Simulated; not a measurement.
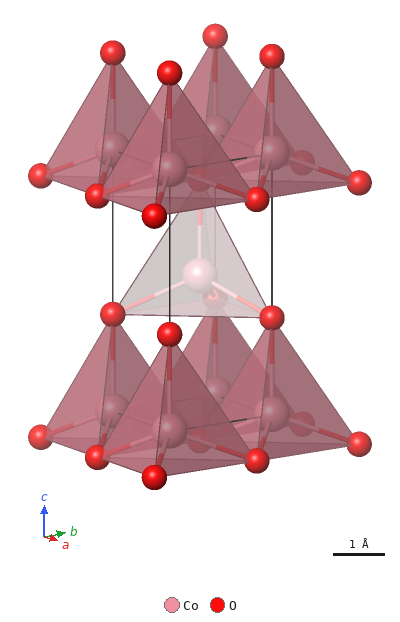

Fig. 1: The structure (polyhedral view of the cell of the calculation, seen slightly off an axis; polyhedra are completed across the faces of the cell).

# CoO: single-point calculation

CoO (4 atoms in the cell), computed with DFT PBEsol, scalar-relativistic, plane waves, PAW, spin-polarised.

The structure derives from a Materials Project entry. Figures and captions count atoms from 1; the log counts them from 0 in places.

## What the program printed
```
Engine: dft, x86_64-unknown-linux-gnu
Pseudopotentials: kind: paw
Pseudopotential: Co, paw, valence charge 17, recommended cutoff 420 eV (normal), Co.paw
Pseudopotential: O, paw, valence charge 6, recommended cutoff 420 eV (normal), O.paw
Functional definition: PBEsol
  exchange = pbesol_x
  correlation = pbesol_c
Crystal: 4 atoms, lattice volume = 46.301 Å³
Basis set: ecut = 420 eV, 917 PW (Γ), exchange–correlation on 48×48×72 points (8 copies of the dense FFT grid, shifted against one another)
Bands: 32, of which v1, the nominal top of the filled ones, is band 23 counted from 1 (22 counted from 0)
Symmetry: 6 space group operations
Space group: P3m1 (ITA 156), of the structure as read, at distance tolerance 3.6e-5 Å
Magnetic group: BNS 156.49 (UNI 1279), of the structure as read, at distance tolerance 3.6e-5 Å
k-points: 24 of 144 (time reversal used)
Non-local potential: Co, projectors of the file, l = 0: 3, l = 1: 2, l = 2: 3, l = 3: 1
Non-local potential: O, projectors of the file, l = 0: 2, l = 1: 2, l = 2: 1
PAW form: soft (Blöchl's): semilocal exchange-correlation on the pseudo side does not see the compensation charge
PAW frozen core: Co, regenerated for the run's functional, and the local potential with it (the file was generated under x = pbe(κ = 0.804, μ = 0.2195149727645171), c = pbe(β = 0.06672455060314922))
PAW frozen core: O, regenerated for the run's functional, and the local potential with it (the file was generated under x = pbe(κ = 0.804, μ = 0.2195149727645171), c = pbe(β = 0.06672455060314922))
PAW one-centre angular grid: Co, 590 points (default); XC on 64 Gauss nodes
PAW one-centre angular grid: O, 110 points (default); XC on 64 Gauss nodes
Initial density: superposition of atomic densities (chi_scale 0.1, normalization cell, long waves kept (reshape's long-wave potential 0.00 eV rms))
Starting moments: Σ|m| = 6 μB on 2 of 4 sites
Starting magnetic order: compensated ferrimagnet; no operation exchanges its spin sublattices
Initial wavefunctions: pseudopotential atomic-orbital guess
Functional: x = pbesol(κ = 0.804, μ = 0.12345679012345678), c = pbesol(β = 0.046)
SCF iter   1: F=—  HF=-11309.848785 eV  |F-HF|=—  |Δ(HF+E_count)|=         —  Δρ=2.27e-1 (↑2.27e-1 ↓2.27e-1)  dr2=4.67e1  dr2_m=8.53e0  M=0.000 μB ∫|m|=2.923 μB  β_m=0.30  ethr=3.10e-3  ⟨swp⟩=5.2  Hψ=5633  notcnv=0  defer=58
preconditioner: auto → Kerker (q_TF=auto, 2.725 Å⁻¹)  [metal: Δε(μ)=0.036 eV  Ē_g=12.138 eV  σ=0.100 eV  W_gap=0.20  n_scr=22 (ndim 8)  ℏωp=29.9 eV  f_vac=0.000  D(μ)=3.44/eV (n_scr^D=36)]
spin=Collinear: Kerker preconditioning applied to the charge; magnetization (m = ρ↑ − ρ↓) channel mixes plain (no charge-response kernel on spin).
SCF iter   2: F=—  HF=-11305.193670 eV  |F-HF|=—  |Δ(HF+E_count)|=    4.66e0  Δρ=6.20e-2 (↑6.20e-2 ↓6.20e-2)  dr2=2.30e0  dr2_m=4.25e-1  M=-0.002 μB ∫|m|=5.236 μB  β_m=0.30  ethr=3.10e-3  ⟨swp⟩=3.0  Hψ=3576  notcnv=0  defer=152
SCF iter   3: F=—  HF=-11304.847338 eV  |F-HF|=—  |Δ(HF+E_count)|=   3.46e-1  Δρ=4.58e-2 (↑4.58e-2 ↓4.54e-2)  dr2=6.21e-1  dr2_m=5.97e-1  M=0.005 μB ∫|m|=5.085 μB  β_m=0.30  ethr=3.10e-3  ⟨swp⟩=2.0  Hψ=2534  notcnv=0  defer=154
Mixer restart at iter 3: flushing history
spin-set hold released at iteration 3 (the charge has settled, or the pull on large starting moments outlasts its swing): the magnetisation degrees of freedom join the quasi-Newton model from the next iteration; the mixer history was flushed
SCF iter   4: F=—  HF=-11304.876859 eV  |F-HF|=—  |Δ(HF+E_count)|=   2.95e-2  Δρ=3.65e-2 (↑3.52e-2 ↓3.65e-2)  dr2=3.75e-1  dr2_m=4.06e-1  M=-0.015 μB ∫|m|=5.007 μB  β_m=0.65  ethr=1.35e-3  ⟨swp⟩=2.0  Hψ=1638  notcnv=0  defer=154
SCF iter   5: F=—  HF=-11305.134374 eV  |F-HF|=—  |Δ(HF+E_count)|=   2.58e-1  Δρ=5.28e-2 (↑2.35e-2 ↓5.28e-2)  dr2=1.83e0  dr2_m=1.59e-1  M=0.383 μB ∫|m|=5.066 μB  β_m=0.49  ethr=8.15e-4  ⟨swp⟩=2.5  Hψ=2378  notcnv=0  defer=156
SCF iter   6: F=—  HF=-11305.053380 eV  |F-HF|=—  |Δ(HF+E_count)|=   8.10e-2  Δρ=4.67e-2 (↑4.67e-2 ↓3.63e-2)  dr2=2.08e0  dr2_m=2.45e-1  M=-0.491 μB ∫|m|=4.948 μB  β_m=0.33  ethr=8.15e-4  ⟨swp⟩=2.5  Hψ=2765  notcnv=0  defer=166
SCF iter   7: F=—  HF=-11304.993616 eV  |F-HF|=—  |Δ(HF+E_count)|=   5.98e-2  Δρ=9.82e-3 (↑9.82e-3 ↓5.79e-3)  dr2=7.49e-2  dr2_m=6.38e-3  M=-0.070 μB ∫|m|=4.931 μB  β_m=0.59  ethr=8.15e-4  ⟨swp⟩=2.0  Hψ=1713  notcnv=0  defer=166
SCF iter   8: F=—  HF=-11304.994546 eV  |F-HF|=—  |Δ(HF+E_count)|=   9.30e-4  Δρ=3.25e-3 (↑3.25e-3 ↓1.68e-3)  dr2=7.19e-3  dr2_m=8.08e-4  M=-0.012 μB ∫|m|=4.944 μB  β_m=0.68  ethr=1.63e-4  ⟨swp⟩=1.0  Hψ=1791  notcnv=0  defer=166
SCF iter   9: F=—  HF=-11304.995697 eV  |F-HF|=—  |Δ(HF+E_count)|=   1.15e-3  Δρ=1.80e-3 (↑1.22e-3 ↓1.80e-3)  dr2=3.17e-3  dr2_m=2.76e-4  M=-0.012 μB ∫|m|=4.949 μB  β_m=0.84  ethr=1.56e-5  ⟨swp⟩=2.3  Hψ=2261  notcnv=0  defer=166
SCF iter  10: F=—  HF=-11304.995865 eV  |F-HF|=—  |Δ(HF+E_count)|=   1.67e-4  Δρ=5.35e-4 (↑5.35e-4 ↓5.11e-4)  dr2=2.18e-4  dr2_m=8.94e-6  M=0.002 μB ∫|m|=4.954 μB  β_m=0.76  ethr=6.88e-6  ⟨swp⟩=2.5  Hψ=1848  notcnv=0  defer=166
SCF iter  11: F=—  HF=-11304.995889 eV  |F-HF|=—  |Δ(HF+E_count)|=   2.46e-5  Δρ=2.28e-4 (↑2.28e-4 ↓2.23e-4)  dr2=4.12e-5  dr2_m=3.94e-6  M=-0.000 μB ∫|m|=4.957 μB  β_m=0.88  ethr=4.74e-7  ⟨swp⟩=2.4  Hψ=2100  notcnv=0  defer=166
SCF iter  12: F=—  HF=-11304.995805 eV  |F-HF|=—  |Δ(HF+E_count)|=   8.48e-5  Δρ=1.13e-4 (↑1.12e-4 ↓1.13e-4)  dr2=1.54e-5  dr2_m=1.40e-6  M=-0.002 μB ∫|m|=4.957 μB  β_m=0.93  ethr=8.96e-8  ⟨swp⟩=2.0  Hψ=2421  notcnv=0  defer=166
SCF iter  13: F=—  HF=-11304.995805 eV  |F-HF|=—  |Δ(HF+E_count)|=   2.47e-7  Δρ=5.27e-5 (↑5.27e-5 ↓3.58e-5)  dr2=3.02e-6  dr2_m=1.14e-7  M=-0.000 μB ∫|m|=4.956 μB  β_m=0.96  ethr=3.35e-8  ⟨swp⟩=1.0  Hψ=1370  notcnv=0  defer=166
SCF iter  14: F=—  HF=-11304.995805 eV  |F-HF|=—  |Δ(HF+E_count)|=   2.72e-7  Δρ=5.11e-5 (↑4.78e-5 ↓5.11e-5)  dr2=3.46e-6  dr2_m=2.34e-7  M=-0.001 μB ∫|m|=4.956 μB  β_m=0.96  ethr=6.57e-9  ⟨swp⟩=2.2  Hψ=1776  notcnv=0  defer=166
SCF iter  15: F=—  HF=-11304.995805 eV  |F-HF|=—  |Δ(HF+E_count)|=   8.93e-8  Δρ=3.70e-5 (↑2.30e-5 ↓3.70e-5)  dr2=1.03e-6  dr2_m=1.34e-7  M=-0.001 μB ∫|m|=4.956 μB  β_m=0.79  ethr=6.57e-9  ⟨swp⟩=1.0  Hψ=1370  notcnv=0  defer=166
SCF iter  16: F=-11304.995805 eV  HF=-11304.995805 eV  |F-HF|=1.90e-8  |Δ(HF+E_count)|=   5.58e-8  Δρ=5.54e-6 (↑4.48e-6 ↓5.54e-6)  dr2=2.50e-8  dr2_m=3.88e-9  M=-0.001 μB ∫|m|=4.956 μB  ethr=2.17e-10  ⟨swp⟩=8.9  Hψ=6698  notcnv=0
SCF 1 converged in 16 iterations: F = -11304.995805 eV  dr2 = 2.50e-8
  greatest PAW one-centre occupation: 1.003 electrons in one spin orbital (limit 2), on the Co atom at site 1 (counted from 0), in its partial waves of l = 1
```

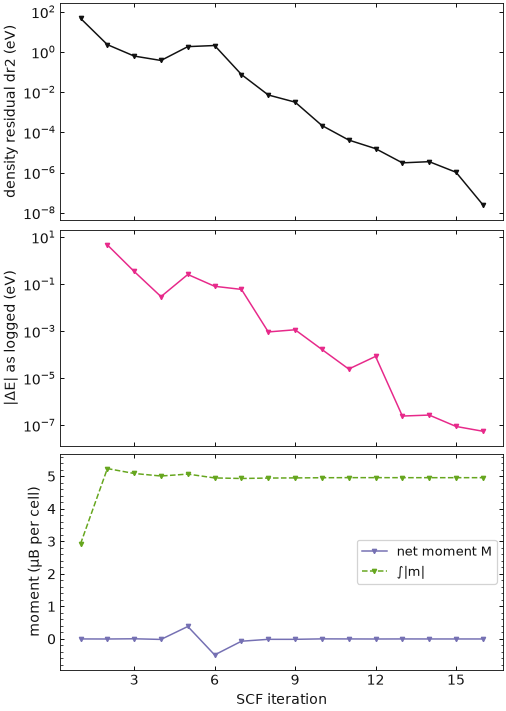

Fig. 2: Convergence of the self-consistent field: density residual dr2, size of the energy change and magnetic moment against the SCF iteration. The residual comes down, with one marked jump up, by a factor of about 5, at step 5. The net moment starts and ends at 0.0 μB per cell.

```
SCF converged after 16 iterations
Magnetization: -0.0009 μB (22.9995 up, 23.0005 down)
Absolute magnetization: 4.9561 μB (∫|ρ↑−ρ↓|, with the PAW one-centre terms)
Spin contamination: 2.4025 ħ² per cell (⟨S²⟩ above its minimum at these occupations)
Per-site moments (μB) at R_I (Å): [(-2.081610445950202, 0.7940086822655766), (2.081197524900823, 0.7941348144299109), (0.15765154734302692, 0.7940086822655766), (-0.15792782088097032, 0.7941348144299109)]
Free energy (F): -11304.995805 eV
Harris-Foulkes:  -11304.995805 eV  (|F-HF|=1.90e-8)
Internal energy: -11304.977552 eV  (E = F + TS)
E sigma→0 (E₀):  -11304.986678 eV
Entropy (-TS):   -0.018253 eV (-4.563 meV/atom)
Fermi energy:    10.927904 eV
--- Per-component energies (eV) ---
  E_band       = -745.808549
  E_kinetic    = 1235.912106
  E_local      = -7794.066868  (includes V_loc(G=0)·N_el)
  E_nonlocal   = 1028.575057
  E_hartree    = 3210.426391
  E_xc         = -452.074059
  E_vxc        = -583.933560  (∫ρ·V_xc dr)
  E_paw        = -3275.885927  (= ΣΔE_a)
  E_vpaw       = -1053.143339  (= ΣTr[D̂ρ^β])
  E_aug_tail   = 0.005133  (compensation charges beyond the density's cutoff)
  E_ewald      = -5258.316798
  E_core_change = 0.447414  (= ΣΔE_core)
  E_smearing   = -0.018253  (= −TS)
  E_closure    = -0.000000  (closes the sum)
  Σ components = -11304.995805   (vs F -11304.995805, Δ=0.00e0)
--- Forces (eV/Å), atoms counted from 1 ---
  atom   1  Co    -0.00000000     0.00000000     0.10721681
  atom   2  Co     0.00000000    -0.00000000     0.11247148
  atom   3  O      0.00000000    -0.00000000    -0.11042064
  atom   4  O     -0.00000000     0.00000000    -0.10919334
  max |Σ_I F_I| component: 7.43e-5 eV/Å
--- Stress (GPa, compression-positive) ---
      -10.413048      -0.000000       0.000000
       -0.000000     -10.413048      -0.000000
        0.000000      -0.000000      -8.828209
  P = ⅓ Tr σ = -9.8848 GPa (-98.848 kbar)
--- Band table (eV; the first three rows and the last of 48) ---
  k-point 0 ↑: bands = ["-85.3206", "-82.6916", "-48.9353", "-48.6458", "-48.6458", "-46.2887", "-46.1124", "-46.1124", "-9.0263", "-8.3102", "3.8404", "4.9717", "4.9717", "5.0102", "5.8635", "5.8635", "8.6847", "8.6847", "9.1917", "9.9685", "9.9685", "10.9179", "10.9179", "10.9991", "12.4581", "12.8927", "12.8927", "16.3197", "18.0337", "24.4575", "24.4575", "24.7469"]
  k-point 1 ↑: bands = ["-85.3206", "-82.6916", "-48.9353", "-48.6458", "-48.6458", "-46.2887", "-46.1124", "-46.1124", "-8.9421", "-8.3988", "3.8929", "4.7539", "4.9730", "4.9730", "5.8343", "5.8343", "8.7326", "8.7326", "9.3753", "9.9950", "9.9950", "10.9339", "10.9339", "11.4588", "12.5927", "12.8268", "12.8268", "15.2457", "19.0849", "23.1200", "24.4193", "24.4193"]
  k-point 2 ↑: bands = ["-85.3206", "-82.6916", "-48.9353", "-48.6458", "-48.6458", "-46.2888", "-46.1124", "-46.1124", "-8.8115", "-8.5338", "4.0330", "4.4210", "4.9748", "4.9748", "5.8054", "5.8054", "8.7818", "8.7818", "9.5899", "10.0157", "10.0157", "10.9583", "10.9583", "11.7661", "12.7567", "12.7567", "13.4287", "13.8551", "20.7519", "20.9909", "24.4517", "24.4517"]
  k-point 23 ↓: bands = ["-85.3201", "-82.6904", "-48.9350", "-48.6581", "-48.6558", "-46.2861", "-46.1270", "-46.1241", "-8.3393", "-8.0551", "4.3240", "4.4138", "4.5555", "4.9425", "5.6336", "5.9751", "8.0105", "8.7492", "9.3165", "9.4470", "9.4490", "10.2101", "10.5568", "11.0262", "11.7243", "11.8936", "17.8653", "18.5228", "18.7929", "18.9619", "19.8355", "20.5046"]
--- Löwdin populations: 4 sites ---
  site symbol       q [e]    m [muB]
     0     Co     15.9743    -2.2195
     1     Co     15.9743     2.2189
     2      O      6.8704     0.2209
     3      O      6.8705    -0.2212
  spilling = 0.006751 (of n_electrons = 46.000000)
```

## File populations.tsv
```
# site	symbol	l	j	q_up	q_dn
# orbitals = lowdin
# n_electrons = 46.000000
# spilling = 0.006751
0	Co	0_3S	-	0.996668	0.996450
0	Co	0_4S	-	0.232683	0.239747
0	Co	1_3P	-	2.998073	2.998836
0	Co	2_3D	-	2.649980	4.861856
1	Co	0_3S	-	0.996449	0.996666
1	Co	0_4S	-	0.239697	0.232624
1	Co	1_3P	-	2.998835	2.998072
1	Co	2_3D	-	4.861621	2.650352
2	O	0_2S	-	0.920018	0.900113
2	O	1_2P	-	2.625601	2.424628
3	O	0_2S	-	0.900179	0.920068
3	O	1_2P	-	2.424465	2.625777
```

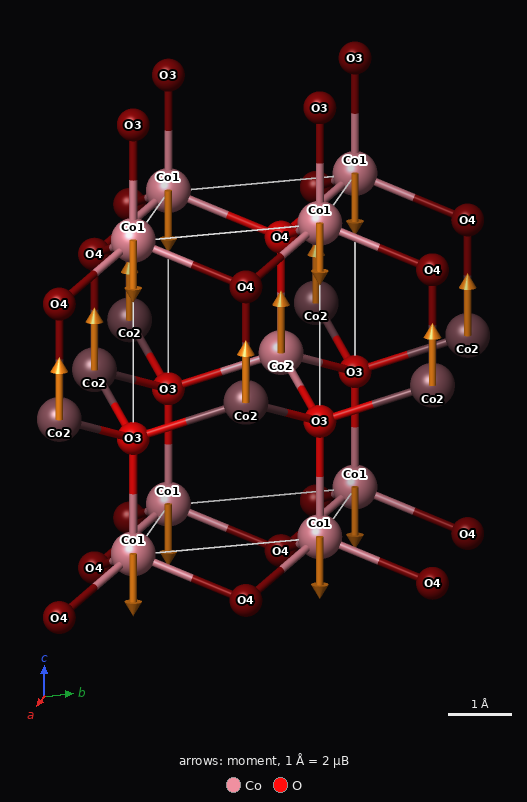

Fig. 3: Magnetic moments of the sites as orange arrows (ball-and-stick view of the cell of the calculation, seen slightly off an axis; neighbours outside the cell are drawn fainter; atoms are numbered from 1 in the order of the input); small moments hardly show. The run is collinear, so the axis drawn is arbitrary. Site moments: Co1 (−2.08 μB); Co2 (2.08 μB); O4 (−0.16 μB); O3 (0.16 μB). They are counted near the atoms and needn't add up to the moment of the cell.

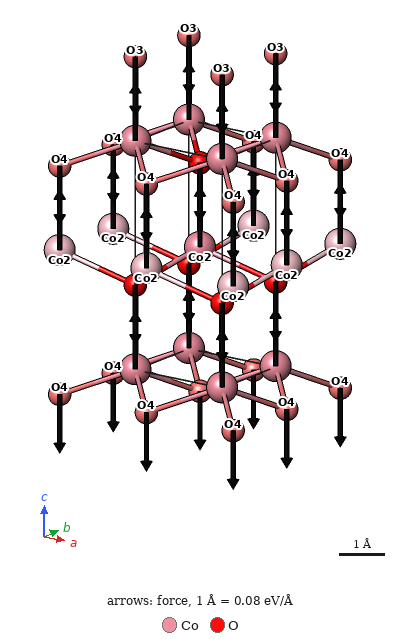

Fig. 4: Forces on the atoms as black arrows (ball-and-stick view of the cell of the calculation, seen slightly off an axis; neighbours outside the cell are drawn fainter; atoms are numbered from 1 in the order of the input). The largest act on Co2 (0.11 eV/Å); O3, O4 (0.11 eV/Å); Co1 (0.11 eV/Å). The geometry is not a stationary point of this energy.

The run was set up as follows.

## Input file
```yaml
crystal:
  lattice:
    - [3.1976457435, 0.0, 0.0]
    - [-1.5988228718, 2.7692424462, 0.0]
    - [0.0, 0.0, 5.22870971]
  atoms:
    - { symbol: Co, position: [0.0, 0.0, 0.00347414], spin: -3.0 }
    - { symbol: Co, position: [0.33333333, 0.66666667, 0.50336241], spin: 3.0 }
    - { symbol: O, position: [0.0, 0.0, 0.37160885] }
    - { symbol: O, position: [0.33333333, 0.66666667, 0.8715556] }
basis:
  ecutwfc: 420
kpoints:
  mp_grid: { grid: [6, 6, 4] }
hamiltonian:
  xc: pbesol
scf:
  occupations: { method: gaussian, width: 0.1 }
  lower_state_search: "off"
output:
  forces: true
  stress: true
  eigenvalues: true
  populations: true
magnetization:
  spin_polarized: true
```

Launched with:
```bash
dft run input.yaml --threads 1 --pin off --max-ram 2560MiB --backend cpu --events-out ev --progress --plain --runs-dir out
```

## Key numbers

| quantity | value |
| --- | --- |
| outcome | converged |
| space group (tolerance 0.01 Å) | P6₃mc (186) |
| electrons treated | 46 |
| free energy | −11304.9958 eV |
| Fermi energy | 10.928 eV |
| gap on the k-point mesh | none (metallic) |
| net moment of the cell | 0.00 μB |
| integrated absolute moment | 4.96 μB |
| pressure | −9.88 GPa |
| largest force (length of the vector) | 0.112 eV/Å |
| hardware | 1 thread of Oxide Virtual Turin-like (Zen 5), 32 GiB of memory available, shared host |
| wall time | 17 s |
| peak memory | 0.38 GiB |

## Notes

The cell is under a tension of 9.9 GPa at this level, so it is not at its volume of zero pressure.
